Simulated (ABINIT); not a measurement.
TbO$_{2}$: geometry relaxation (part 3 of 3)

The same run, continued: TbO$_{2}$ (3 atoms in the cell); Kohn-Sham DFT of a periodic cell, LDA, JTH PAW LDA v2.0, spin-polarised (ABINIT 10.8.3); cutoff 625.86 eV, 7×7×7 k-mesh, fermi-dirac of 0.05 eV, collinear spins. The structure derives from an entry of the Crystallography Open Database.

Geometry of the input (Å; fractional positions):
```
0.0000  2.6100  2.6100
2.6100  0.0000  2.6100
2.6100  2.6100  0.0000
Tb 0.0000  0.0000  0.0000
O  0.7500  0.7500  0.7500
O  0.2500  0.2500  0.2500
```

**The program's output, continued**
```
 Cartesian coordinates (xcart) [bohr]
  0.00000000000000E+00  0.00000000000000E+00  0.00000000000000E+00
  7.46133345027055E+00  7.46133345027055E+00  7.46133345027055E+00
  2.48711115009018E+00  2.48711115009018E+00  2.48711115009018E+00
 Reduced coordinates (xred)
  0.00000000000000E+00  0.00000000000000E+00  0.00000000000000E+00
  7.50000000000000E-01  7.50000000000000E-01  7.50000000000000E-01
  2.50000000000000E-01  2.50000000000000E-01  2.50000000000000E-01
 Cartesian forces (fcart) [Ha/bohr]; max,rms= 0.00000E+00 0.00000E+00 (free atoms)
 -0.00000000000000E+00 -0.00000000000000E+00 -0.00000000000000E+00
 -0.00000000000000E+00 -0.00000000000000E+00 -0.00000000000000E+00
 -0.00000000000000E+00 -0.00000000000000E+00 -0.00000000000000E+00
 Gradient of E wrt nuclear positions in reduced coordinates (gred)
  0.00000000000000E+00  0.00000000000000E+00  0.00000000000000E+00
  0.00000000000000E+00  0.00000000000000E+00  0.00000000000000E+00
  0.00000000000000E+00  0.00000000000000E+00  0.00000000000000E+00
 Scale of Primitive Cell (acell) [bohr]
  7.03461263917377E+00  7.03461263917376E+00  7.03461263917376E+00
 Real space primitive translations (rprimd) [bohr]
  0.00000000000000E+00  4.97422230018037E+00  4.97422230018037E+00
  4.97422230018036E+00  0.00000000000000E+00  4.97422230018036E+00
  4.97422230018036E+00  4.97422230018036E+00  0.00000000000000E+00
 Unitary Cell Volume (ucvol) [Bohr^3]=  2.46153245463257E+02
 Angles (23,13,12)= [degrees]
  6.00000000000000E+01  6.00000000000000E+01  6.00000000000000E+01
 Lengths [Bohr]
  7.03461263917377E+00  7.03461263917376E+00  7.03461263917376E+00
 Stress tensor in cartesian coordinates (strten) [Ha/bohr^3]
 -2.32440486597901E-06  0.00000000000000E+00  0.00000000000000E+00
  0.00000000000000E+00 -2.32440486597901E-06  0.00000000000000E+00
  0.00000000000000E+00  0.00000000000000E+00 -2.32440486599983E-06
 Total energy (etotal) [Ha]= -1.63087424428030E+02

 Difference of energy with previous step (new-old):
           Absolute (Ha)=-6.87869E-05
           Relative     =-4.21779E-07

--- Iteration: ( 4/50) Internal Cycle: (1/1)
--------------------------------------------------------------------------------

---SELF-CONSISTENT-FIELD CONVERGENCE--------------------------------------------

--- !BeginCycle
iteration_state: {dtset: 1, itime: 4, icycle: 1, }
solver: {iscf: 17, nstep: 80, nline: 4, wfoptalg: 10, }
tolerances: {tolvrs: 1.00E-10, }
...

     iter   Etot(hartree)      deltaE(h)  residm     nres2   difmagsph maxmagsph
 ETOT  1  -163.08742933254    -1.631E+02 6.533E-06 4.834E-03 6.265E+00 6.265E+00
 ETOT  2  -163.08762378753    -1.945E-04 4.703E-06 3.136E-01 8.653E-02 6.178E+00
 ETOT  3  -163.08742150977     2.023E-04 2.332E-04 1.926E-03 7.390E-02 6.252E+00
 ETOT  4  -163.08742546737    -3.958E-06 2.705E-06 7.900E-04 1.368E-03 6.254E+00
 ETOT  5  -163.08742467932     7.880E-07 3.197E-06 4.731E-04 2.258E-03 6.256E+00
 ETOT  6  -163.08742457765     1.017E-07 3.240E-06 1.463E-04 2.271E-03 6.254E+00
 ETOT  7  -163.08742452803     4.962E-08 2.167E-06 3.847E-05 9.406E-04 6.255E+00
 ETOT  8  -163.08742457185    -4.383E-08 3.195E-06 5.774E-05 3.151E-04 6.254E+00
 ETOT  9  -163.08742452721     4.464E-08 1.745E-06 5.995E-06 8.568E-04 6.255E+00
 ETOT 10  -163.08742452741    -1.979E-10 2.591E-06 3.257E-06 2.626E-05 6.255E+00
 ETOT 11  -163.08742452623     1.176E-09 1.503E-06 4.918E-07 3.029E-04 6.255E+00
 ETOT 12  -163.08742452613     1.025E-10 2.314E-06 5.364E-07 2.798E-05 6.255E+00
 ETOT 13  -163.08742452615    -2.214E-11 1.316E-06 4.918E-07 9.133E-06 6.255E+00
 ETOT 14  -163.08742452592     2.269E-10 1.979E-06 3.142E-08 9.593E-05 6.255E+00
 ETOT 15  -163.08742452592     7.759E-12 1.142E-06 1.599E-08 9.716E-07 6.255E+00
 ETOT 16  -163.08742452592    -2.473E-12 1.719E-06 3.559E-08 1.752E-05 6.255E+00
 ETOT 17  -163.08742452591     1.285E-11 9.928E-07 1.346E-08 2.350E-06 6.255E+00
 ETOT 18  -163.08742452590     8.612E-12 1.484E-06 8.382E-09 4.763E-06 6.255E+00
 ETOT 19  -163.08742452589     4.974E-12 8.611E-07 9.389E-10 6.544E-06 6.255E+00
 ETOT 20  -163.08742452589    -7.390E-13 1.283E-06 7.871E-11 3.074E-06 6.255E+00

 At SCF step   20       nres2   =  7.87E-11 < tolvrs=  1.00E-10 =>converged.

 Cartesian components of stress tensor (hartree/bohr^3)
  sigma(1 1)= -5.94707958E-08  sigma(3 2)=  0.00000000E+00
  sigma(2 2)= -5.94707959E-08  sigma(3 1)=  0.00000000E+00
  sigma(3 3)= -5.94707959E-08  sigma(2 1)=  0.00000000E+00

--- !ResultsGS
iteration_state: {dtset: 1, itime: 4, icycle: 1, }
comment   : Summary of ground state results
lattice_vectors:
- [  0.0000000,   4.9747788,   4.9747788, ]
- [  4.9747788,   0.0000000,   4.9747788, ]
- [  4.9747788,   4.9747788,   0.0000000, ]
lattice_lengths: [   7.03540,    7.03540,    7.03540, ]
lattice_angles: [ 60.000,  60.000,  60.000, ] # degrees, (23, 13, 12)
lattice_volume:   2.4623588E+02
convergence: {deltae: -7.390E-13, res2:  7.871E-11, residm:  1.283E-06, diffor: null, }
etotal    :  -1.63087425E+02
entropy   :   0.00000000E+00
fermie    :   7.56295046E-02
cartesian_stress_tensor: # hartree/bohr^3
- [ -5.94707958E-08,   0.00000000E+00,   0.00000000E+00, ]
- [  0.00000000E+00,  -5.94707959E-08,   0.00000000E+00, ]
- [  0.00000000E+00,   0.00000000E+00,  -5.94707959E-08, ]
pressure_GPa:   1.7497E-03
xred      :
- [  0.0000E+00,   0.0000E+00,   0.0000E+00, Tb]
- [  7.5000E-01,   7.5000E-01,   7.5000E-01,  O]
- [  2.5000E-01,   2.5000E-01,   2.5000E-01,  O]
cartesian_forces: # hartree/bohr
- [ -0.00000000E+00,  -0.00000000E+00,  -0.00000000E+00, ]
- [ -0.00000000E+00,  -0.00000000E+00,  -0.00000000E+00, ]
- [ -0.00000000E+00,  -0.00000000E+00,  -0.00000000E+00, ]
force_length_stats: {min:   0.00000000E+00, max:   0.00000000E+00, mean:   0.00000000E+00, }
...

 Integrated electronic and magnetization densities in atomic spheres:
 ------------------------------------------------------------------------------------------------------------
 Radius=ratsph(iatom), smearing ratsm=  0.0000. Diff(up-dn)=approximate z local magnetic moment.
    Atom    Radius    up_density   dn_density  Total(up+dn)  Diff(up-dn)
    1 Tb   2.50266    11.407485     5.152183     16.559668     6.255302
    2  O   1.41465     2.422957     2.136099      4.559056     0.286858
    3  O   1.41465     2.422957     2.136099      4.559056     0.286858
 ------------------------------------------------------------------------------------------------------------
  Sum:                16.253399     9.424381     25.677780     6.829018
 Total magnetization (from the atomic spheres):                6.829018
 Total magnetization (exact up - dn):                          6.981364

---OUTPUT-----------------------------------------------------------------------

 Cartesian coordinates (xcart) [bohr]
  0.00000000000000E+00  0.00000000000000E+00  0.00000000000000E+00
  7.46216825707858E+00  7.46216825707859E+00  7.46216825707858E+00
  2.48738941902619E+00  2.48738941902619E+00  2.48738941902619E+00
 Reduced coordinates (xred)
  0.00000000000000E+00  0.00000000000000E+00  0.00000000000000E+00
  7.50000000000000E-01  7.50000000000000E-01  7.50000000000000E-01
  2.50000000000000E-01  2.50000000000000E-01  2.50000000000000E-01
 Cartesian forces (fcart) [Ha/bohr]; max,rms= 0.00000E+00 0.00000E+00 (free atoms)
 -0.00000000000000E+00 -0.00000000000000E+00 -0.00000000000000E+00
 -0.00000000000000E+00 -0.00000000000000E+00 -0.00000000000000E+00
 -0.00000000000000E+00 -0.00000000000000E+00 -0.00000000000000E+00
 Gradient of E wrt nuclear positions in reduced coordinates (gred)
  0.00000000000000E+00  0.00000000000000E+00  0.00000000000000E+00
  0.00000000000000E+00  0.00000000000000E+00  0.00000000000000E+00
  0.00000000000000E+00  0.00000000000000E+00  0.00000000000000E+00
 Scale of Primitive Cell (acell) [bohr]
  7.03539970258036E+00  7.03539970258036E+00  7.03539970258036E+00
 Real space primitive translations (rprimd) [bohr]
  0.00000000000000E+00  4.97477883805239E+00  4.97477883805239E+00
  4.97477883805239E+00  0.00000000000000E+00  4.97477883805239E+00
  4.97477883805239E+00  4.97477883805239E+00  0.00000000000000E+00
 Unitary Cell Volume (ucvol) [Bohr^3]=  2.46235876831442E+02
 Angles (23,13,12)= [degrees]
  6.00000000000000E+01  6.00000000000000E+01  6.00000000000000E+01
 Lengths [Bohr]
  7.03539970258036E+00  7.03539970258036E+00  7.03539970258036E+00
 Stress tensor in cartesian coordinates (strten) [Ha/bohr^3]
 -5.94707958434526E-08  0.00000000000000E+00  0.00000000000000E+00
  0.00000000000000E+00 -5.94707958850860E-08  0.00000000000000E+00
  0.00000000000000E+00  0.00000000000000E+00 -5.94707958712082E-08
 Total energy (etotal) [Ha]= -1.63087424525894E+02

 Difference of energy with previous step (new-old):
           Absolute (Ha)=-9.78632E-08
           Relative     =-6.00066E-10

 At Broyd/MD step   4, gradients are converged :
  max grad (force/stress) = 5.9471E-06 < tolmxf= 2.0000E-05 ha/bohr (free atoms)

================================================================================

 ----iterations are completed or convergence reached----

 Mean square residual over all n,k,spin=   13.526E-10; max=  12.831E-07
 reduced coordinates (array xred) for    3 atoms
       0.000000000000      0.000000000000      0.000000000000
       0.750000000000      0.750000000000      0.750000000000
       0.250000000000      0.250000000000      0.250000000000
 rms dE/dt=  0.0000E+00; max dE/dt=  0.0000E+00; dE/dt below (all hartree)
    1       0.000000000000      0.000000000000      0.000000000000
    2       0.000000000000      0.000000000000      0.000000000000
    3       0.000000000000      0.000000000000      0.000000000000

 cartesian coordinates (angstrom) at end:
    1      0.00000000000000     0.00000000000000     0.00000000000000
    2      3.94880938289083     3.94880938289083     3.94880938289083
    3      1.31626979429694     1.31626979429694     1.31626979429694

 cartesian forces (hartree/bohr) at end:
    1     -0.00000000000000    -0.00000000000000    -0.00000000000000
    2     -0.00000000000000    -0.00000000000000    -0.00000000000000
    3     -0.00000000000000    -0.00000000000000    -0.00000000000000
 frms,max,avg= 0.0000000E+00 0.0000000E+00   0.000E+00  0.000E+00  0.000E+00 h/b

 cartesian forces (eV/Angstrom) at end:
    1     -0.00000000000000    -0.00000000000000    -0.00000000000000
    2     -0.00000000000000    -0.00000000000000    -0.00000000000000
    3     -0.00000000000000    -0.00000000000000    -0.00000000000000
 frms,max,avg= 0.0000000E+00 0.0000000E+00   0.000E+00  0.000E+00  0.000E+00 e/A
 length scales=  7.035399702580  7.035399702580  7.035399702580 bohr
              =  3.722973189674  3.722973189674  3.722973189674 angstroms
 Fermi (or HOMO) energy (hartree) =   0.07563   Average Vxc (hartree)=  -0.43357
 Magnetization (Bohr magneton)=  6.98136695E+00
 Total spin up =  1.89906835E+01   Total spin down =  1.20093165E+01
 Eigenvalues (hartree) for nkpt=  20  k points, SPIN UP:
 kpt#   1, nband= 24, wtk=  0.00292, kpt=  0.0000  0.0000  0.0000 (reduced coord)
  -1.57809   -0.69983   -0.69983   -0.69983   -0.57061   -0.49589   -0.09601   -0.09601
  -0.09601   -0.09302   -0.09302   -0.09302   -0.08725   -0.08725   -0.08725   -0.07684
   0.06059    0.06059    0.06059    0.26908    0.26908    0.29985    0.49124    0.49124
      occupation numbers for kpt#   1
   1.00000    1.00000    1.00000    1.00000    1.00000    1.00000    1.00000    1.00000
   1.00000    1.00000    1.00000    1.00000    1.00000    1.00000    1.00000    1.00000
   0.99972    0.99972    0.99972    0.00000    0.00000    0.00000    0.00000    0.00000
 prteigrs : prtvol=0 or 1, do not print more k-points.

 Eigenvalues (hartree) for nkpt=  20  k points, SPIN DOWN:
 kpt#   1, nband= 24, wtk=  0.00292, kpt=  0.0000  0.0000  0.0000 (reduced coord)
  -1.48267   -0.63009   -0.63009   -0.63009   -0.54960   -0.47450   -0.07789   -0.07789
  -0.07789    0.03974    0.03974    0.03974    0.09020    0.09020    0.09020    0.09390
   0.12242    0.12242    0.12242    0.29457    0.29457    0.31122    0.53028    0.53028
      occupation numbers for kpt#   1
   1.00000    1.00000    1.00000    1.00000    1.00000    1.00000    1.00000    1.00000
   1.00000    1.00000    1.00000    1.00000    0.00036    0.00036    0.00036    0.00005
   0.00000    0.00000    0.00000    0.00000    0.00000    0.00000    0.00000    0.00000
 prteigrs : prtvol=0 or 1, do not print more k-points.

--- !EnergyTerms
iteration_state     : {dtset: 1, itime: 4, icycle: 1, }
comment             : Components of total free energy in Hartree
kinetic             :  2.70497045891182E+01
hartree             :  3.47930915015107E+01
xc                  : -1.16317072852678E+01
Ewald energy        : -1.22085268874192E+02
psp_core            :  1.22703322508457E+01
local_psp           : -8.52844838034372E+01
PAW spherical_terms : -1.81989410902151E+01
internal            : -1.63087272711638E+02
'-kT*entropy'       : -1.50340403813396E-04
total_energy        : -1.63087423052042E+02
total_energy_eV     : -4.43783486053081E+03
...

--- !EnergyTermsDC
iteration_state     : {dtset: 1, itime: 4, icycle: 1, }
comment             : '"Double-counting" decomposition of free energy'
band_energy         : -9.85991618577734E+00
Ewald energy        : -1.22085268874192E+02
psp_core            :  1.22703322508457E+01
xc_dc               : -3.11919708200627E+01
PAW spherical_terms : -1.22204505563031E+01
internal            : -1.63087274185490E+02
'-kT*entropy'       : -1.50340403813396E-04
total_energy_dc     : -1.63087424525894E+02
total_energy_dc_eV  : -4.43783490063637E+03
...

--- !EnergyTermsWithPAWCore
iteration_state     : {dtset: 1, itime: 4, icycle: 1, }
comment             : 'Components of total free energy, including PAW core contributions'
Total energy        : -1.18513347161104E+04
Total energy DC     : -1.18513347175843E+04
Total energy (eV)   : -3.22491246490485E+05
Total energy DC (eV): -3.22491246530590E+05
...

 Cartesian components of stress tensor (hartree/bohr^3)
  sigma(1 1)= -5.94707958E-08  sigma(3 2)=  0.00000000E+00
  sigma(2 2)= -5.94707959E-08  sigma(3 1)=  0.00000000E+00
  sigma(3 3)= -5.94707959E-08  sigma(2 1)=  0.00000000E+00

-Cartesian components of stress tensor (GPa)         [Pressure=  1.7497E-03 GPa]
- sigma(1 1)= -1.74969122E-03  sigma(3 2)=  0.00000000E+00
- sigma(2 2)= -1.74969122E-03  sigma(3 1)=  0.00000000E+00
- sigma(3 3)= -1.74969122E-03  sigma(2 1)=  0.00000000E+00

== END DATASET(S) ==============================================================
================================================================================

 -outvars: echo values of variables after computation  --------
            acell      7.0353997026E+00  7.0353997026E+00  7.0353997026E+00 Bohr
           etotal     -1.6308742453E+02
            fcart     -0.0000000000E+00 -0.0000000000E+00 -0.0000000000E+00
                      -0.0000000000E+00 -0.0000000000E+00 -0.0000000000E+00
                      -0.0000000000E+00 -0.0000000000E+00 -0.0000000000E+00
            rprim      0.0000000000E+00  7.0710678119E-01  7.0710678119E-01
                       7.0710678119E-01  0.0000000000E+00  7.0710678119E-01
                       7.0710678119E-01  7.0710678119E-01  0.0000000000E+00
           strten     -5.9470795843E-08 -5.9470795885E-08 -5.9470795871E-08
                       0.0000000000E+00  0.0000000000E+00  0.0000000000E+00
           xangst      0.0000000000E+00  0.0000000000E+00  0.0000000000E+00
                       3.9488093829E+00  3.9488093829E+00  3.9488093829E+00
                       1.3162697943E+00  1.3162697943E+00  1.3162697943E+00
             xred      0.0000000000E+00  0.0000000000E+00  0.0000000000E+00
                       7.5000000000E-01  7.5000000000E-01  7.5000000000E-01
                       2.5000000000E-01  2.5000000000E-01  2.5000000000E-01
 Calculation completed.
```

**Trajectory as extended XYZ (Å, eV, eV/Å), 4 frames, from step=0 to step=3**
```
3
Lattice="0.0000 2.6100 2.6100 2.6100 0.0000 2.6100 2.6100 2.6100 0.0000" Properties=species:S:1:pos:R:3:forces:R:3 step=0 energy=-4437.81931
Tb    0.0000    0.0000    0.0000    0.0000   0.0000   0.0000
O     3.9150    3.9150    3.9150    0.0000   0.0000   0.0000
O     1.3050    1.3050    1.3050    0.0000   0.0000   0.0000
3
Lattice="0.0000 2.6246 2.6246 2.6246 0.0000 2.6246 2.6246 2.6246 0.0000" Properties=species:S:1:pos:R:3:forces:R:3 step=1 energy=-4437.83303
Tb    0.0000    0.0000    0.0000    0.0000   0.0000   0.0000
O     3.9370    3.9370    3.9370    0.0000   0.0000   0.0000
O     1.3123    1.3123    1.3123    0.0000   0.0000   0.0000
3
Lattice="0.0000 2.6322 2.6322 2.6322 0.0000 2.6322 2.6322 2.6322 0.0000" Properties=species:S:1:pos:R:3:forces:R:3 step=2 energy=-4437.83490
Tb    0.0000    0.0000    0.0000    0.0000   0.0000   0.0000
O     3.9484    3.9484    3.9484    0.0000   0.0000   0.0000
O     1.3161    1.3161    1.3161    0.0000   0.0000   0.0000
3
Lattice="0.0000 2.6325 2.6325 2.6325 0.0000 2.6325 2.6325 2.6325 0.0000" Properties=species:S:1:pos:R:3:forces:R:3 step=3 energy=-4437.83490
Tb    0.0000    0.0000    0.0000    0.0000   0.0000   0.0000
O     3.9488    3.9488    3.9488    0.0000   0.0000   0.0000
O     1.3163    1.3163    1.3163    0.0000   0.0000   0.0000
```

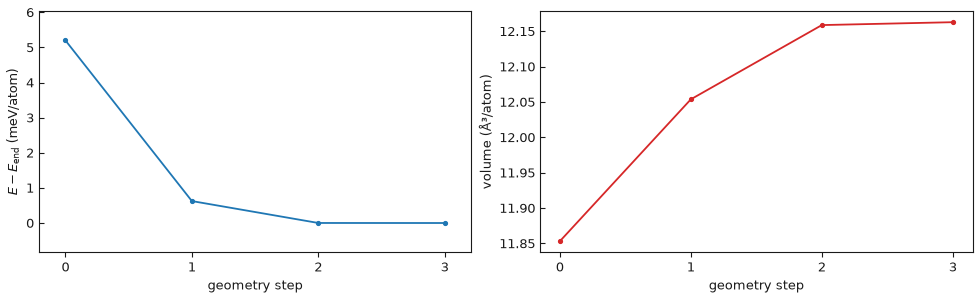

Progress of the relaxation, step by step (steps are counted from 0).

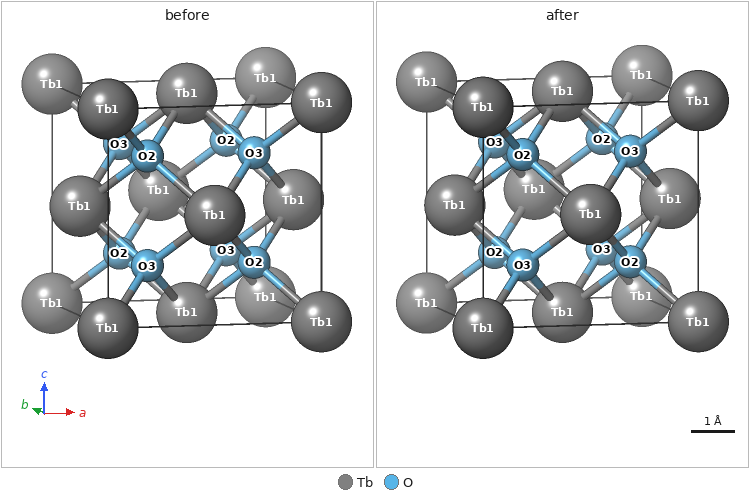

Before (left) and after (right) the relaxation, at one scale (ball-and-stick view of the cell 4 times as large as that of the calculation, set on its symmetry axes, seen slightly off an axis). The atoms keep their places relative to the cell (all moves are under 0.005 Å). The volume changes by +2.6 %, with a = b = c 5.220 → 5.265 Å (+0.9 %). Distances before and after: Tb1–O2 2.260 → 2.280 Å. The space group stays Fm-3m (No. 225). The energy falls by 5.2 meV per atom in 3 geometry steps. All forces vanish by symmetry, so only the cell relaxes. (Atoms are counted from 1 in the order of the input.)

The LDA cell relaxation behind this (3 atoms in its input) needed 3 min of wall time on 4 MPI ranks of Arm Neoverse V1. Launch command: `mpirun --bind-to none -np 4 abinit run.abi > log 2>&1`. The host was shared, so the time is rough.
